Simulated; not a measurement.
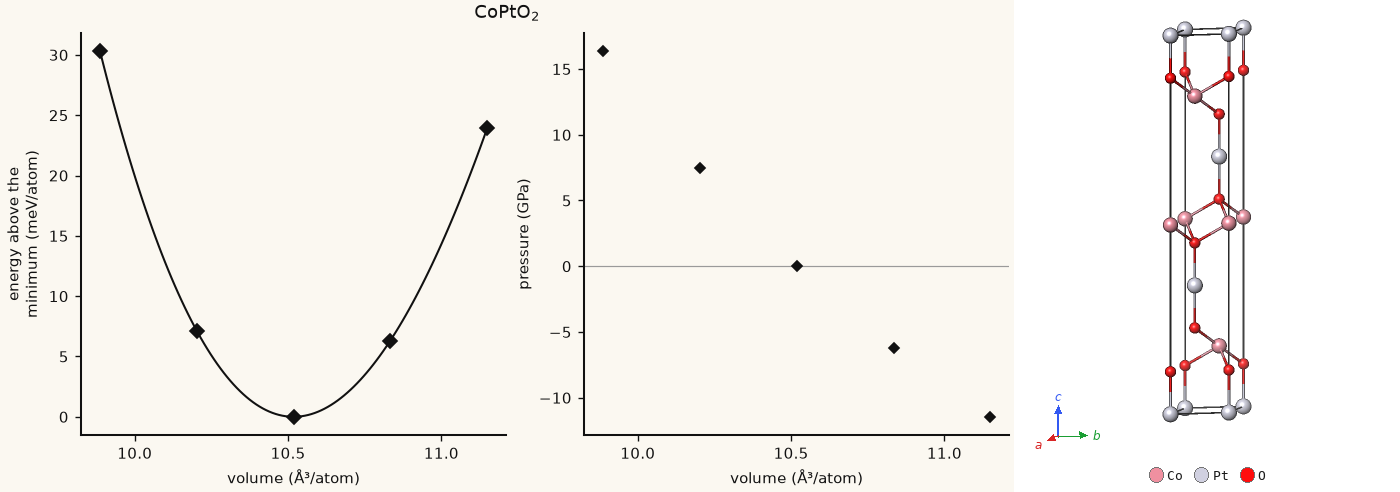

The picture above shows the energy above the minimum and pressure against volume for CoPtO₂, space group R-3m (No. 166). The conventional cell is drawn beside the plot.

Cell as given: a = 6.185 Å, b = 6.185 Å, c = 6.185 Å, α = 26.69°, β = 26.69°, γ = 26.69°; 4 atoms.

How it was computed, with an electronic-structure code: third-order Birch-Murnaghan fit to density functional energies at scaled volumes of the given relaxed cell, shape and atoms relaxed at each volume (as far as symmetry leaves them free); energies count from the fitted minimum; plane waves with PAW datasets, Γ-centred k mesh. Level: PBE, no spin polarisation.

wave cutoff 420 eV; k mesh 18×18×18; occupations Gaussian; smearing width 0.1 eV.

Give the fitted equation-of-state parameters.

A third-order Birch–Murnaghan fit gives V0 = 10.52 Å³/atom, B0 = 227 GPa and B′ = 4.9.

Read off the course of the pressure.

It falls from 16.35 GPa at volume 9.887 Å³/atom to −11.45 GPa at 11.149 Å³/atom, and changes sign near 10.52 Å³/atom.

Keep in mind: no spin polarisation, a magnetic state may lie lower.

The computed values:

```
volume (Å³/atom)  energy above the minimum (meV/atom)  pressure (GPa)
           9.887                                 30.3           16.35
          10.203                                  7.1            7.47
          10.518                                  0.0            0.01
          10.834                                  6.3           -6.24
          11.149                                 23.9          -11.45
```

Wall times with 4 atoms in the input, where recorded: PBE fixed-volume relaxation (4 runs), 2 to 3.3 min each on one thread of Intel Xeon Platinum 8375C (Ice Lake); PBE cell relaxation, 6.1 min on one thread of Intel Xeon Platinum 8259CL (Skylake/Cascade Lake). Launch command: `dft run input.yaml --threads 1 --pin off --max-ram 2560MiB --backend cpu --events-out ev --progress --plain --runs-dir out`. Each time covers all that its run computed. The hosts were shared with other jobs. The program was a development build.
